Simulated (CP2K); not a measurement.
## Energy of ZrSe$_{2}$ along an even scaling of the cell

System: ZrSe$_{2}$ (P-3m1, 3 atoms in the cell).
Method: Kohn-Sham DFT of a periodic cell, PBE, GTH-PBE with UZH-TZVP basis, no spin polarisation (CP2K 2026.2).

The 6 runs differ only in the geometry, by an even scaling of the cell at fixed fractional positions. The structure derives from an entry of the Crystallography Open Database.

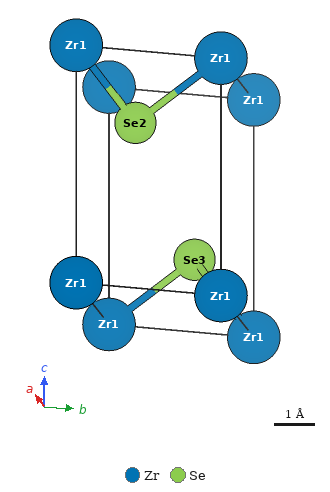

Figure 1. The structure of run 4 (ball-and-stick view of the cell of the calculation, seen at an oblique angle; atoms are numbered from 1 in the order of the input).

**Input of run 4**
```
&GLOBAL
  PROJECT zrse2_eos
  RUN_TYPE ENERGY_FORCE
  PRINT_LEVEL LOW
&END GLOBAL
&FORCE_EVAL
  METHOD QS
  STRESS_TENSOR ANALYTICAL
  &DFT
    BASIS_SET_FILE_NAME BASIS_MOLOPT_UZH
    POTENTIAL_FILE_NAME POTENTIAL_UZH
    WFN_RESTART_FILE_NAME previous-RESTART.kp
    &MGRID
      CUTOFF 450
      REL_CUTOFF 60
      NGRIDS 4
    &END MGRID
    &QS
      METHOD GPW
      EPS_DEFAULT 1.0E-10
    &END QS
    &KPOINTS
      SCHEME MONKHORST-PACK 8 8 5
      GAMMA_CENTERED T
      SYMMETRY T
      SYMMETRY_BACKEND SPGLIB
    &END KPOINTS
    &SCF
      SCF_GUESS RESTART
      EPS_SCF 1.0E-6
      MAX_SCF 100
      ADDED_MOS 15
      CHOLESKY OFF
      EPS_EIGVAL 1.0E-7
      &DIAGONALIZATION ON
        ALGORITHM STANDARD
      &END DIAGONALIZATION
      &MIXING ON
        METHOD BROYDEN_MIXING
        ALPHA 0.4
        BETA 1.5
        NBUFFER 8
      &END MIXING
      &SMEAR ON
        METHOD FERMI_DIRAC
        ELECTRONIC_TEMPERATURE 580.23
      &END SMEAR
    &END SCF
    &XC
      &XC_FUNCTIONAL PBE
      &END XC_FUNCTIONAL
    &END XC
    &PRINT
      &KPOINTS ON
      &END KPOINTS
      &MULLIKEN ON
      &END MULLIKEN
      &MO ON
        ENERGIES T
        OCCUPATION_NUMBERS T
        &EACH
          QS_SCF 0
        &END EACH
        ADD_LAST NUMERIC
      &END MO
    &END PRINT
  &END DFT
  &SUBSYS
    &CELL
      ABC 3.8231530509 3.8231530510 6.2330078176
      ALPHA_BETA_GAMMA 90.0000000000 90.0000000000 120.0000000002
      PERIODIC XYZ
    &END CELL
    &COORD
      SCALED
      Zr  0.0000000000 0.0000000000 0.0000000000
      Se  0.6666666667 0.3333333333 0.7500000000
      Se  0.3333333333 0.6666666667 0.2500000000
    &END COORD
    &KIND Zr
      BASIS_SET TZVP-MOLOPT-PBE-GTH-q12
      POTENTIAL GTH-PBE-q12
    &END KIND
    &KIND Se
      BASIS_SET TZVP-MOLOPT-PBE-GTH-q6
      POTENTIAL GTH-PBE-q6
    &END KIND
    &PRINT
      &ATOMIC_COORDINATES ON
      &END ATOMIC_COORDINATES
      &CELL ON
      &END CELL
      &SYMMETRY ON
      &END SYMMETRY
    &END PRINT
  &END SUBSYS
  &PRINT
    &FORCES ON
    &END FORCES
    &STRESS_TENSOR ON
    &END STRESS_TENSOR
  &END PRINT
&END FORCE_EVAL
```

Command:
```bash
OMP_NUM_THREADS=1 cp2k.psmp -i zrse2_eos.inp -o zrse2_eos.out
```

Run 2 has the same physical settings and fractional positions; its lattice vectors (Å) are:
```
   3.746669    0.000000    0.000000
  -1.873335    3.244711    0.000000
   0.000000    0.000000    6.108314
```

**Results, with one run withheld**

| run | volume per atom (Å³) | free energy per atom, from the lowest run given (meV) | pressure (GPa) | gap on the mesh (eV) |
| --- | --- | --- | --- | --- |
| 1 | 24.237 | 60.88 | 8.74 | 0.35 |
| 2 | 24.753 | ? | ? | ? |
| 3 | 25.268 | 18.63 | 4.53 | 0.40 |
| 4 | 26.300 | 0.99 | 1.07 | 0.44 |
| 5 | 26.815 | 0.00 | −0.43 | 0.46 |
| 6 | 27.331 | 3.58 | −1.78 | 0.48 |

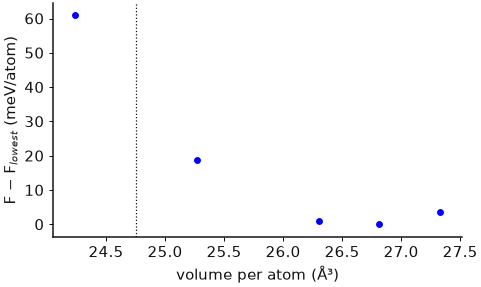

Figure 2. Free energy per atom of the runs given; the dotted line marks run 2.

What should run 2 give?

A cubic polynomial in V^(−2/3) (the Birch–Murnaghan form), fitted to the 5 runs given, misses them by under 0.01 meV per atom. With x = V^(−2/3) − 0.11409 Å⁻², it reads F = 4.5092 + 4609.5 x + 1.128e+06 x² + 2.9283e+05 x³ (meV per atom). At run 2 it gives 36.34 meV per atom, and the run itself gives 36.37. The slope of the fit gives a pressure −dF/dV of 6.53 GPa there, and the run prints 6.53 GPa. The fit has its minimum at 26.663 Å³ per atom, where V d²F/dV² gives 75.5 GPa. Cell shape and fractional positions are held, so this is the stiffness under even scaling; the relaxed bulk modulus wasn't computed and can be far lower in a crystal of layers, chains or molecules like this one. The gap on the mesh goes, without turning, from 0.35 eV in run 1 to 0.48 eV in run 6; run 2 has 0.37 eV. These are gaps of this functional on this mesh, which can miss the band edges; they aren't the measured gap.

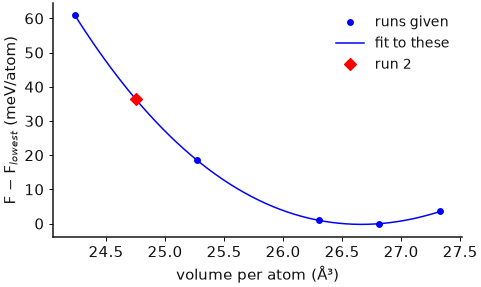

Figure 3. The fit and the withheld run.

**Some lines of the output (run 2)**
```
[...]
 CELL| Volume [angstrom^3]:                                            74.257912
 CELL_REF| Volume [angstrom^3]:                                        74.257912
                        Smear method:                                FERMI_DIRAC
  Step     Update method      Time    Convergence         Total energy    Change
  Fermi energy:                                                 0.22360946451402
  Total energy:                                               -65.65042791567620
  Total energy (extrapolated to T->0):                        -65.65041790311945
 MO| E(Fermi):            0.223609 a.u.          6.084723 eV
 MO| Band gap:            0.124195 a.u.          3.379521 eV
 MO| Band gap:            0.128756 a.u.          3.503626 eV
 MO| Band gap:            0.128086 a.u.          3.485388 eV
 MO| Band gap:            0.108447 a.u.          2.950985 eV
 MO| Band gap:            0.110231 a.u.          2.999537 eV
```

Timing: 6 timed runs behind this (PBE single point; inputs of 3 atoms) took 34 to 41 s of wall time each (median 40 s), on one thread of Intel Xeon Platinum 8488C (Sapphire Rapids). The hosts were shared, so the times are rough.
